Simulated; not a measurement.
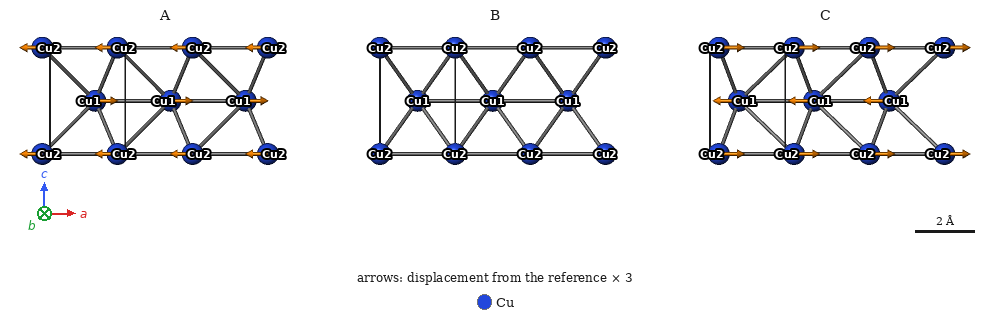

A scan of solid Cu (Fm-3m): a normal mode of wave vector (0, 1/2, 1/2) of the primitive cell, folded into a doubled cell, (one arbitrary combination within a set of 2 degenerate modes) is frozen in with the cell fixed, the amplitude being the largest displacement of an atom. Style: ball-and-stick. Shown: the cell of the calculation, repeated 3 × 2 × 1 with one cell outlined, along the b axis. Orange arrows: displacements from the reference.

All numbers below come from DFT PBE, scalar-relativistic, plane waves, PAW. Set-up: plane-wave cutoff 420 eV; k-point mesh 18 × 18 × 14; occupations gaussian; smearing width 0.15 eV; no spin polarisation. Energies (free energies at the smearing named) are counted from the cell as listed in its source, which wasn't relaxed.

Order these geometries by energy, lowest first.

Lowest first: B (the amplitude 0.00 Å, 0 meV/cell), A (the amplitude 0.2625 Å, 430 meV/cell), C (the amplitude −0.30 Å, 542 meV/cell). Over the whole scan: the harmonic wavenumber of the mode is 173 cm⁻¹, a stable vibration. The lowest computed point lies at the amplitude 0.00 Å (0 meV/cell). The end points stand at 542 meV/cell (−0.30 Å) and 542 meV/cell (0.30 Å). The well is symmetric. At the highest point the shortest interatomic distance is 2.31 Å, against 2.56 Å in the reference.

Wall time of the runs, where recorded: PBE single point (9 runs, 2 atoms), 7.5 to 13 s each; PBE phonon run, 41 s. They ran on 2 threads of Arm Neoverse V2. Launch command: `dft run input.yaml --threads 2 --pin off --max-ram 5120MiB --backend cpu --events-out ev --progress --plain --runs-dir out`. The times give a sense of scale, and aren't a controlled comparison. The hosts were shared, so the times are rough. The program was a development build.
